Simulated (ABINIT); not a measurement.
## Run report: PtTeSe, geometry relaxation (part 4 of 4)

The same run, continued: PtTeSe (P3m1, 3 atoms in the cell); Kohn-Sham DFT of a periodic cell, PBEsol, PseudoDojo NC SR PBEsol v0.4.1 standard, no spin polarisation (ABINIT 10.8.3); cutoff 1170.09 eV, 4×4×2 k-mesh, fermi-dirac of 0.05 eV. The structure derives from a Materials Project entry.

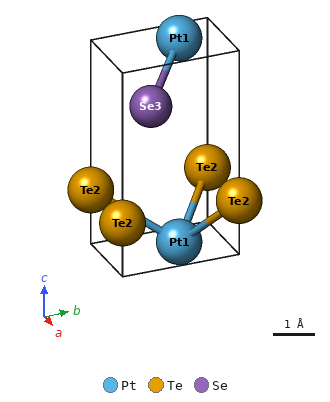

Fig. 1: The geometry at step 4 of the log (ball-and-stick view of the cell of the calculation, seen slightly off an axis; atoms are numbered from 1 in the order of the input).

## What the program printed, continued
```
 Cartesian coordinates (xcart) [bohr]
 -3.69492787358861E-10  4.26651597429935E+00  9.36332356987905E+00
 -3.69491152486254E-10  2.13325816354957E-10  2.50562745419943E+00
  3.69491121877472E+00  2.13325798725634E+00  7.06257752006170E+00
 Reduced coordinates (xred)
  3.33333333300000E-01  6.66666666700000E-01  9.89177272863735E-01
 -3.33333360913457E-11  3.33333360913457E-11  2.64704056573526E-01
  6.66666666633333E-01  3.33333333366667E-01  7.46117670562739E-01
 Cartesian forces (fcart) [Ha/bohr]; max,rms= 2.11564E-03 8.74549E-04 (free atoms)
 -0.00000000000000E+00 -0.00000000000000E+00  7.66586913035477E-04
 -0.00000000000000E+00 -0.00000000000000E+00  1.34905239525915E-03
 -0.00000000000000E+00 -0.00000000000000E+00 -2.11563930829463E-03
 Gradient of E wrt nuclear positions in reduced coordinates (gred)
 -0.00000000000000E+00 -0.00000000000000E+00 -7.25633464101504E-03
 -0.00000000000000E+00 -0.00000000000000E+00 -1.27698183491039E-02
  0.00000000000000E+00 -0.00000000000000E+00  2.00261529901189E-02
 Scale of Primitive Cell (acell) [bohr]
  7.38982243828842E+00  7.38982243838802E+00  9.46576900495460E+00
 Real space primitive translations (rprimd) [bohr]
  7.38982243828842E+00  0.00000000000000E+00  0.00000000000000E+00
 -3.69491121914421E+00  6.39977396112904E+00  0.00000000000000E+00
  0.00000000000000E+00  0.00000000000000E+00  9.46576900495460E+00
 Unitary Cell Volume (ucvol) [Bohr^3]=  4.47666442507567E+02
 Angles (23,13,12)= [degrees]
  9.00000000000000E+01  9.00000000000000E+01  1.19999999999554E+02
 Lengths [Bohr]
  7.38982243828842E+00  7.38982243838802E+00  9.46576900495460E+00
 Stress tensor in cartesian coordinates (strten) [Ha/bohr^3]
 -8.57009383049487E-06  0.00000000000000E+00  0.00000000000000E+00
  0.00000000000000E+00 -8.57009465999800E-06  0.00000000000000E+00
  0.00000000000000E+00  0.00000000000000E+00 -7.28997420388483E-06
 Total energy (etotal) [Ha]= -3.56390216095190E+02

 Difference of energy with previous step (new-old):
           Absolute (Ha)=-5.66143E-05
           Relative     =-1.58855E-07

--- Iteration: ( 9/60) Internal Cycle: (1/1)
--------------------------------------------------------------------------------

---SELF-CONSISTENT-FIELD CONVERGENCE--------------------------------------------

--- !BeginCycle
iteration_state: {dtset: 1, itime: 9, icycle: 1, }
solver: {iscf: 7, nstep: 100, nline: 4, wfoptalg: 0, }
tolerances: {tolvrs: 1.00E-10, }
...

     iter   Etot(hartree)      deltaE(h)  residm     vres2
 ETOT  1  -356.38579596053    -3.564E+02 3.280E-04 4.595E+01
 ETOT  2  -356.38290292524     2.893E-03 1.675E-05 8.059E+01
 ETOT  3  -356.38977872641    -6.876E-03 7.527E-05 6.382E+00
 ETOT  4  -356.39024100262    -4.623E-04 5.974E-06 6.677E-02
 ETOT  5  -356.39024500649    -4.004E-06 2.540E-07 5.605E-03
 ETOT  6  -356.39024539599    -3.895E-07 2.620E-07 1.144E-04
 ETOT  7  -356.39024540223    -6.244E-09 3.261E-08 7.037E-06
 ETOT  8  -356.39024540293    -7.008E-10 1.922E-08 3.728E-07
 ETOT  9  -356.39024540296    -2.296E-11 7.982E-09 2.332E-08
 ETOT 10  -356.39024540296    -1.762E-12 2.547E-09 1.935E-09
 ETOT 11  -356.39024540296     2.046E-12 1.949E-09 5.589E-11

 At SCF step   11       vres2   =  5.59E-11 < tolvrs=  1.00E-10 =>converged.

 Cartesian components of stress tensor (hartree/bohr^3)
  sigma(1 1)= -1.61024725E-06  sigma(3 2)=  0.00000000E+00
  sigma(2 2)= -1.61024809E-06  sigma(3 1)=  0.00000000E+00
  sigma(3 3)= -2.21988871E-06  sigma(2 1)=  0.00000000E+00

--- !ResultsGS
iteration_state: {dtset: 1, itime: 9, icycle: 1, }
comment   : Summary of ground state results
lattice_vectors:
- [  7.3906011,   0.0000000,   0.0000000, ]
- [ -3.6953005,   6.4004483,   0.0000000, ]
- [  0.0000000,   0.0000000,   9.4360654, ]
lattice_lengths: [   7.39060,    7.39060,    9.43607, ]
lattice_angles: [ 90.000,  90.000, 120.000, ] # degrees, (23, 13, 12)
lattice_volume:   4.4635571E+02
convergence: {deltae:  2.046E-12, res2:  5.589E-11, residm:  1.949E-09, diffor: null, }
etotal    :  -3.56390245E+02
entropy   :   0.00000000E+00
fermie    :   3.08987184E-01
cartesian_stress_tensor: # hartree/bohr^3
- [ -1.61024725E-06,   0.00000000E+00,   0.00000000E+00, ]
- [  0.00000000E+00,  -1.61024809E-06,   0.00000000E+00, ]
- [  0.00000000E+00,   0.00000000E+00,  -2.21988871E-06, ]
pressure_GPa:   5.3354E-02
xred      :
- [  3.3333E-01,   6.6667E-01,   9.8961E-01, Pt]
- [ -3.3333E-11,   3.3333E-11,   2.6648E-01, Te]
- [  6.6667E-01,   3.3333E-01,   7.4391E-01, Se]
cartesian_forces: # hartree/bohr
- [  3.88622641E-28,   2.24371386E-28,  -1.23671501E-05, ]
- [ -7.77245282E-28,  -4.48742773E-28,   3.85559299E-05, ]
- [  3.88622641E-28,   2.24371386E-28,  -2.61887797E-05, ]
force_length_stats: {min:   1.23671501E-05, max:   3.85559299E-05, mean:   2.57039533E-05, }
...

 Integrated electronic density in atomic spheres:
 ------------------------------------------------
 Atom  Sphere_radius  Integrated_density
    1        2.00000         14.48491319
    2        2.00000         11.91639985
    3        2.00000         13.15723274

---OUTPUT-----------------------------------------------------------------------

 Cartesian coordinates (xcart) [bohr]
 -3.69530583905691E-10  4.26696551413599E+00  9.33802455856741E+00
 -3.69530083781327E-10  2.13348293348648E-10  2.51448328488378E+00
  3.69530053169320E+00  2.13348275717467E+00  7.01961357635692E+00
 Reduced coordinates (xred)
  3.33333333300000E-01  6.66666666700000E-01  9.89609984148786E-01
 -3.33333360913457E-11  3.33333360913457E-11  2.66475821314179E-01
  6.66666666633333E-01  3.33333333366667E-01  7.43913194537036E-01
 Cartesian forces (fcart) [Ha/bohr]; max,rms= 3.85559E-05 1.60740E-05 (free atoms)
  3.88622641078500E-28  2.24371386435824E-28 -1.23671501425146E-05
 -7.77245282157001E-28 -4.48742772871648E-28  3.85559298818909E-05
  3.88622641078500E-28  2.24371386435824E-28 -2.61887797393763E-05
 Gradient of E wrt nuclear positions in reduced coordinates (gred)
 -2.87215490469801E-27 -1.88911785023461E-43  1.16697237901885E-04
  5.74430980939602E-27  3.77823570046921E-43 -3.63816277000465E-04
 -2.87215490469801E-27 -1.88911785023461E-43  2.47119039098580E-04
 Scale of Primitive Cell (acell) [bohr]
  7.39060106412546E+00  7.39060106422506E+00  9.43606542793677E+00
 Real space primitive translations (rprimd) [bohr]
  7.39060106412546E+00  0.00000000000000E+00  0.00000000000000E+00
 -3.69530053206273E+00  6.40044827088396E+00  0.00000000000000E+00
  0.00000000000000E+00  0.00000000000000E+00  9.43606542793677E+00
 Unitary Cell Volume (ucvol) [Bohr^3]=  4.46355710836754E+02
 Angles (23,13,12)= [degrees]
  9.00000000000000E+01  9.00000000000000E+01  1.19999999999554E+02
 Lengths [Bohr]
  7.39060106412546E+00  7.39060106422506E+00  9.43606542793677E+00
 Stress tensor in cartesian coordinates (strten) [Ha/bohr^3]
 -1.61024725251965E-06  0.00000000000000E+00  0.00000000000000E+00
  0.00000000000000E+00 -1.61024808711246E-06  0.00000000000000E+00
  0.00000000000000E+00  0.00000000000000E+00 -2.21988870729647E-06
 Total energy (etotal) [Ha]= -3.56390245402956E+02

 Difference of energy with previous step (new-old):
           Absolute (Ha)=-2.93078E-05
           Relative     =-8.22350E-08

 At Broyd/MD step   9, gradients are converged :
  max grad (force/stress) = 2.2199E-04 < tolmxf= 5.0000E-04 ha/bohr (free atoms)

================================================================================

 ----iterations are completed or convergence reached----

 Mean square residual over all n,k,spin=   15.927E-12; max=  19.488E-10
 reduced coordinates (array xred) for    3 atoms
       0.333333333300      0.666666666700      0.989609984149
      -0.000000000033      0.000000000033      0.266475821314
       0.666666666633      0.333333333367      0.743913194537
 rms dE/dt=  1.5168E-04; max dE/dt=  2.4779E-04; dE/dt below (all hartree)
    1       0.000000000000      0.000000000000      0.000117371309
    2       0.000000000000      0.000000000000     -0.000363142206
    3       0.000000000000      0.000000000000      0.000247793110

 cartesian coordinates (angstrom) at end:
    1     -0.00000000019555     2.25798090825793     4.94146978789407
    2     -0.00000000019555     0.00000000011290     1.33060725065431
    3      1.95546882748317     1.12899045418541     3.71461953143335

 cartesian forces (hartree/bohr) at end:
    1      0.00000000000000     0.00000000000000    -0.00001236715014
    2     -0.00000000000000    -0.00000000000000     0.00003855592988
    3      0.00000000000000     0.00000000000000    -0.00002618877974
 frms,max,avg= 1.6073990E-05 3.8555930E-05   0.000E+00  0.000E+00 -7.144E-08 h/b

 cartesian forces (eV/Angstrom) at end:
    1      0.00000000000000     0.00000000000000    -0.00063594442955
    2     -0.00000000000000    -0.00000000000000     0.00198262562934
    3      0.00000000000000     0.00000000000000    -0.00134668119979
 frms,max,avg= 8.2655779E-04 1.9826256E-03   0.000E+00  0.000E+00 -3.673E-06 e/A
 length scales=  7.390601064125  7.390601064225  9.436065427937 bohr
              =  3.910937655357  3.910937655410  4.993350781666 angstroms
 Fermi (or HOMO) energy (hartree) =   0.30899   Average Vxc (hartree)=  -0.42991
 Eigenvalues (hartree) for nkpt=   8  k points:
 kpt#   1, nband= 30, wtk=  0.03125, kpt=  0.0000  0.0000  0.0000 (reduced coord)
  -3.34491   -1.65914   -1.65914   -1.65702   -1.47290   -1.47290   -1.47288   -1.47288
  -1.47288   -1.07266   -1.07266   -1.07180   -1.07180   -1.07151   -0.24300   -0.11450
   0.05426    0.08794    0.08794    0.16915    0.16915    0.21393    0.27986    0.27986
   0.34995    0.34995    0.35103    0.40488    0.46991    0.54823
      occupation numbers for kpt#   1
   2.00000    2.00000    2.00000    2.00000    2.00000    2.00000    2.00000    2.00000
   2.00000    2.00000    2.00000    2.00000    2.00000    2.00000    2.00000    2.00000
   2.00000    2.00000    2.00000    2.00000    2.00000    2.00000    2.00000    2.00000
   0.00000    0.00000    0.00000    0.00000    0.00000    0.00000
 prteigrs : prtvol=0 or 1, do not print more k-points.

--- !EnergyTerms
iteration_state     : {dtset: 1, itime: 9, icycle: 1, }
comment             : Components of total free energy in Hartree
kinetic             :  1.72680375723437E+02
hartree             :  8.73707424566821E+01
xc                  : -7.20324823279191E+01
Ewald energy        : -2.16533440861130E+02
psp_core            :  1.03667594094834E+01
local_psp           : -2.63894265929871E+02
non_local_psp       : -7.43476182694108E+01
internal            : -3.56389929798728E+02
'-kT*entropy'       : -3.15604227966509E-04
total_energy        : -3.56390245402956E+02
total_energy_eV     : -9.69787262195978E+03
band_energy         : -3.98389620573515E+01
...

 rms coord change=  5.9729E-03   atom, delta coord (reduced):
     1        0.000000000000      0.000000000000     -0.002875675851
     2        0.000000000000     -0.000000000000      0.013861151314
     3        0.000000000000      0.000000000000     -0.010985475463

 Cartesian components of stress tensor (hartree/bohr^3)
  sigma(1 1)= -1.61024725E-06  sigma(3 2)=  0.00000000E+00
  sigma(2 2)= -1.61024809E-06  sigma(3 1)=  0.00000000E+00
  sigma(3 3)= -2.21988871E-06  sigma(2 1)=  0.00000000E+00

-Cartesian components of stress tensor (GPa)         [Pressure=  5.3354E-02 GPa]
- sigma(1 1)= -4.73751098E-02  sigma(3 2)=  0.00000000E+00
- sigma(2 2)= -4.73751343E-02  sigma(3 1)=  0.00000000E+00
- sigma(3 3)= -6.53113806E-02  sigma(2 1)=  0.00000000E+00

== END DATASET(S) ==============================================================
================================================================================

 -outvars: echo values of variables after computation  --------
            acell      7.3906010641E+00  7.3906010642E+00  9.4360654279E+00 Bohr
           etotal     -3.5639024540E+02
            fcart      3.8862264108E-28  2.2437138644E-28 -1.2367150143E-05
                      -7.7724528216E-28 -4.4874277287E-28  3.8555929882E-05
                       3.8862264108E-28  2.2437138644E-28 -2.6188779739E-05
            rprim      1.0000000000E+00  0.0000000000E+00  0.0000000000E+00
                      -4.9999999999E-01  8.6602540379E-01  0.0000000000E+00
                       0.0000000000E+00  0.0000000000E+00  1.0000000000E+00
           strten     -1.6102472525E-06 -1.6102480871E-06 -2.2198887073E-06
                       0.0000000000E+00  0.0000000000E+00  0.0000000000E+00
           xangst     -1.9554716360E-10  2.2579809083E+00  4.9414697879E+00
                      -1.9554689895E-10  1.1289905475E-10  1.3306072507E+00
                       1.9554688275E+00  1.1289904542E+00  3.7146195314E+00
             xred      3.3333333330E-01  6.6666666670E-01  9.8960998415E-01
                      -3.3333336091E-11  3.3333336091E-11  2.6647582131E-01
                       6.6666666663E-01  3.3333333337E-01  7.4391319454E-01
 Calculation completed.
```

## Trajectory as extended XYZ (Å, eV, eV/Å), 9 frames, from step=0 to step=8
```
3
Lattice="3.9077 0.0000 0.0000 -1.9538 3.3841 0.0000 0.0000 0.0000 5.3424" Properties=species:S:1:pos:R:3:forces:R:3 step=0 energy=-9697.82205
Pt    0.0000    2.2561    5.3023    0.0000   0.0000  -0.1679
Te    0.0000    0.0000    1.3496    0.0000   0.0000   0.0585
Se    1.9538    1.1280    4.0330    0.0000   0.0000   0.1094
3
Lattice="3.8997 0.0000 0.0000 -1.9499 3.3773 0.0000 0.0000 0.0000 5.3255" Properties=species:S:1:pos:R:3:forces:R:3 step=1 energy=-9697.82925
Pt    0.0000    2.2515    5.2837    0.0000   0.0000  -0.1576
Te    0.0000    0.0000    1.3459    0.0000   0.0000   0.1358
Se    1.9499    1.1258    4.0213    0.0000   0.0000   0.0218
3
Lattice="3.8698 0.0000 0.0000 -1.9349 3.3514 0.0000 0.0000 0.0000 5.2442" Properties=species:S:1:pos:R:3:forces:R:3 step=2 energy=-9697.84710
Pt    0.0000    2.2342    5.1836    0.0000   0.0000   0.1766
Te    0.0000    0.0000    1.3585    0.0000   0.0000   0.0367
Se    1.9349    1.1171    3.9463    0.0000   0.0000  -0.2133
3
Lattice="3.8571 0.0000 0.0000 -1.9285 3.3403 0.0000 0.0000 0.0000 5.1821" Properties=species:S:1:pos:R:3:forces:R:3 step=3 energy=-9697.85284
Pt    0.0000    2.2269    5.1355    0.0000   0.0000  -0.1287
Te    0.0000    0.0000    1.3569    0.0000   0.0000   0.1666
Se    1.9285    1.1134    3.8719    0.0000   0.0000  -0.0379
3
Lattice="3.8635 0.0000 0.0000 -1.9318 3.3459 0.0000 0.0000 0.0000 5.1603" Properties=species:S:1:pos:R:3:forces:R:3 step=4 energy=-9697.85823
Pt    0.0000    2.2306    5.1101    0.0000   0.0000  -0.0392
Te    0.0000    0.0000    1.3629    0.0000   0.0000   0.0163
Se    1.9318    1.1153    3.8476    0.0000   0.0000   0.0229
3
Lattice="3.8818 0.0000 0.0000 -1.9409 3.3617 0.0000 0.0000 0.0000 5.1064" Properties=species:S:1:pos:R:3:forces:R:3 step=5 energy=-9697.86528
Pt    0.0000    2.2411    5.0541    0.0000   0.0000   0.0226
Te    0.0000    0.0000    1.3627    0.0000   0.0000  -0.1387
Se    1.9409    1.1206    3.7960    0.0000   0.0000   0.1162
3
Lattice="3.8988 0.0000 0.0000 -1.9494 3.3765 0.0000 0.0000 0.0000 5.0462" Properties=species:S:1:pos:R:3:forces:R:3 step=6 energy=-9697.87028
Pt    0.0000    2.2510    4.9930    0.0000   0.0000   0.0421
Te    0.0000    0.0000    1.3505    0.0000   0.0000  -0.1388
Se    1.9494    1.1255    3.7490    0.0000   0.0000   0.0967
3
Lattice="3.9105 0.0000 0.0000 -1.9553 3.3866 0.0000 0.0000 0.0000 5.0091" Properties=species:S:1:pos:R:3:forces:R:3 step=7 energy=-9697.87182
Pt    0.0000    2.2577    4.9549    0.0000   0.0000   0.0394
Te    0.0000    0.0000    1.3259    0.0000   0.0000   0.0694
Se    1.9553    1.1289    3.7374    0.0000   0.0000  -0.1088
3
Lattice="3.9109 0.0000 0.0000 -1.9555 3.3870 0.0000 0.0000 0.0000 4.9934" Properties=species:S:1:pos:R:3:forces:R:3 step=8 energy=-9697.87262
Pt    0.0000    2.2580    4.9415    0.0000   0.0000  -0.0006
Te    0.0000    0.0000    1.3306    0.0000   0.0000   0.0020
Se    1.9555    1.1290    3.7146    0.0000   0.0000  -0.0013
```

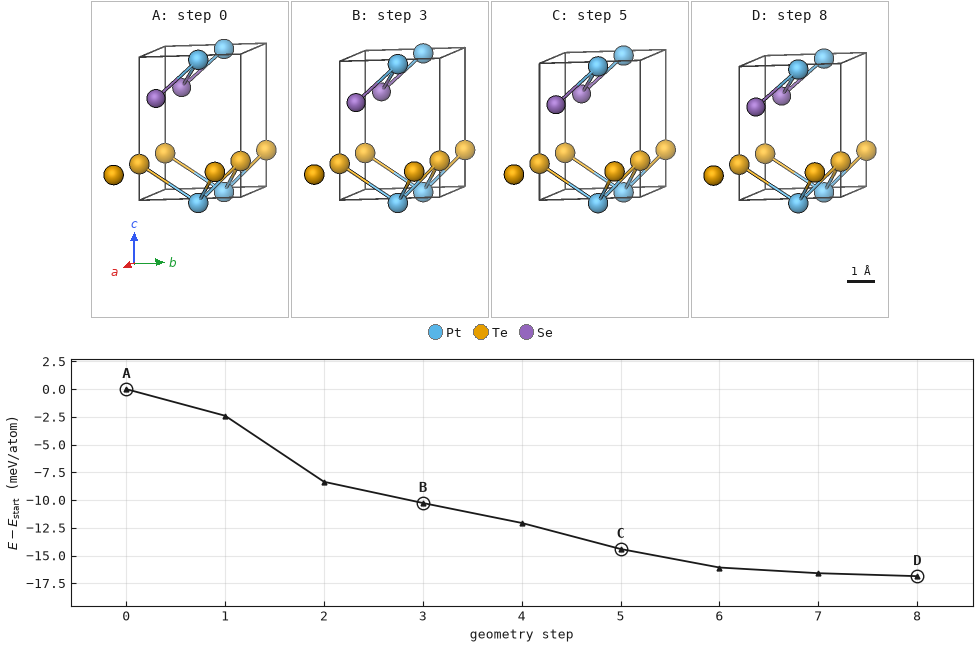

Fig. 2: Frames of the relaxation (ball-and-stick view of the cell of the calculation, repeated 2 × 1 × 1, seen slightly off an axis) above the curves, on which the letters mark them (steps are counted from 0).

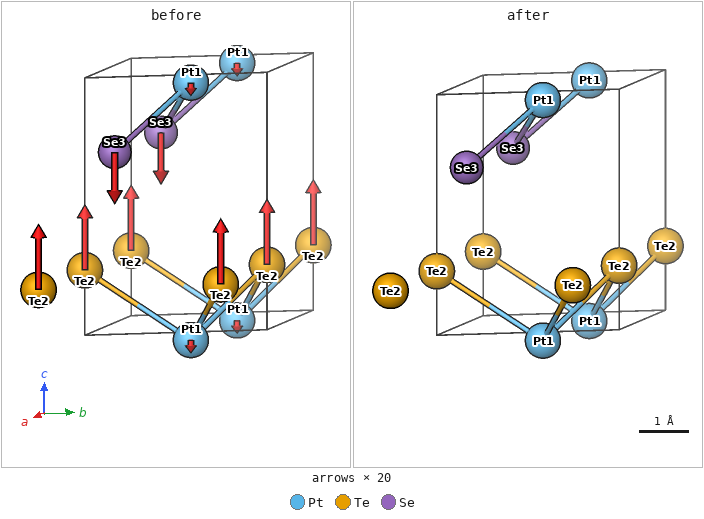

Fig. 3: Before (left) and after (right) the relaxation, at one scale (ball-and-stick view of the cell of the calculation, repeated 2 × 1 × 1, seen slightly off an axis). The red arrows give the displacements (without the part carried along by the change of the cell), magnified 20 times. After 8 geometry steps the energy has fallen by 16.9 meV per atom. The largest force component goes from 0.17 to 0.002 eV/Å. Te2 moves most relative to the cell: 0.069 Å. Largest moves by element: Te 0.069 Å, Se 0.055 Å, Pt 0.014 Å. Cell: a = b 3.908 → 3.911 Å (+0.1 %), c 5.342 → 4.993 Å (−6.5 %). Volume −6.4 %. Distances before and after: Pt1–Se3 2.589 → 2.570 Å. The space group stays P3m1 (No. 156). (Atoms are counted from 1 in the order of the input.)

The run was set up as follows.

## Input
```
# Pseudopotentials
pp_dirpath "./"
pseudos "Pt.upf, Te.upf, Se.upf"

# Structure
acell 3.9076674072 3.9076674072 5.34241448 Angstrom
rprim
     1.0000000000     0.0000000000     0.0000000000
    -0.5000000000     0.8660254038     0.0000000000
     0.0000000000     0.0000000000     1.0000000000
ntypat 3
znucl 78 52 34
natom 3
typat 1 2 3
xred
     0.3333333333     0.6666666667     0.9924856600
     0.0000000000     0.0000000000     0.2526146700
     0.6666666667     0.3333333333     0.7548986700
chkprim 0
chksymtnons 0
tolsym 1.0e-6

# Plane-wave basis
ecut 43.0

# k points
kptopt 1
ngkpt 4 4 2
nshiftk 1
shiftk 0.0 0.0 0.0

# Exchange and correlation
ixc -116133

# Bands and occupations
nband 30
occopt 3
tsmear 0.05 eV

# SCF cycle
nstep 100
tolvrs 1.0e-10

# Output
iomode 3
prtwf 0
prtden 0
prteig 0
prtebands 0

# Relaxation
ionmov 22
ntime 60
tolmxf 0.0005
optcell 2
dilatmx 1.08
ecutsm 0.5
```

Run as:
```bash
abinit run.abi > log 2>&1
```

## Key numbers

```csv
quantity,value
outcome,converged
space group (tolerance 0.01 Å),P3m1 (156)
electrons treated,50
free energy,−9697.8726 eV
gap on the k-point mesh,none (metallic)
pressure,0.05 GPa
final volume,66.14 Å³
largest force (length of the vector) at the end,0.002 eV/Å
final cell,"a = 3.911 Å, b = 3.911 Å, c = 4.993 Å, α = 90.00°, β = 90.00°, γ = 120.00°"
hardware,"1 thread of Arm Neoverse V2, 24 GiB of memory available, shared host"
wall time,10 min
peak memory,0.13 GiB
```

## Notes

Spin–orbit coupling is left out, which matters for Pt. The k-point mesh may be coarse for a cell of this size, so the results may not be converged.
